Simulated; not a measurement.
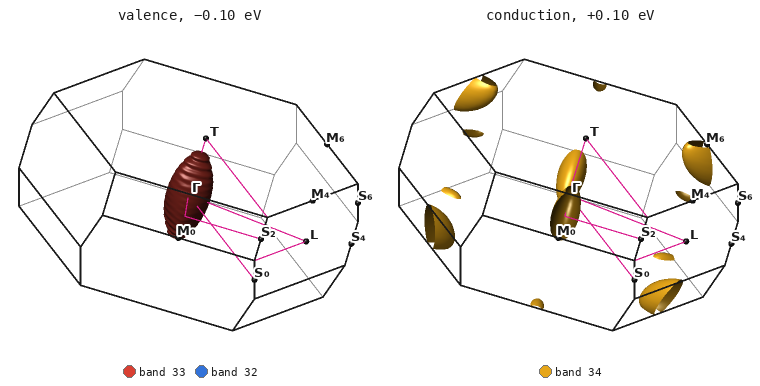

RbLuSe2 in space group R-3m: constant-energy surfaces at both band edges (energies from each edge).

Theory: DFT PBE, scalar-relativistic, plane waves, PAW; levels and slopes on a dense k mesh at the converged density. No spin polarisation. Mesh 18×18×18, interpolated with the band slopes. Unrelaxed database geometry.

Masses come from a second pass at points close to the extrema; at the energies drawn a band may no longer be parabolic.

Q: What kind of gap has this crystal, and what size does the calculation give?

A: The gap is indirect, 1.91 eV at this level of theory, which underestimates gaps and can reorder valleys that lie close.

Q: Give the valleys and their effective masses.

A: Valence band (extrema up to 0.10 eV from the edge): one maximum at Γ, two bands meeting there, with masses of 0.17 and 0.70 mₑ along x, 0.17 and 0.70 mₑ along y and 2.19 mₑ along z. Band 33 forms the valence edge; band 32 meets it there.
Conduction band (extrema up to 0.10 eV from the edge): three equivalent minima at F, principal masses 0.26, 0.51 and 1.82 mₑ. Band 34 forms the conduction edge.

Where one band's surface lies inside another's, the outer one hides all or part of it.

Spin-orbit coupling, left out here, can change the gap, its kind, the place of the band edges and the masses, since the compound holds Rb, Lu and Se.

Run time: the run behind this (4 atoms in its input) took 2.5 min of wall time on one thread of Arm Neoverse V2, with a peak memory of 1.3 GiB. Launch command: `dft run input.yaml --threads 1 --pin off --max-ram 3072MiB --backend cpu --events-out ev --progress --plain --runs-dir out`. The host was shared, and the program was a development build.
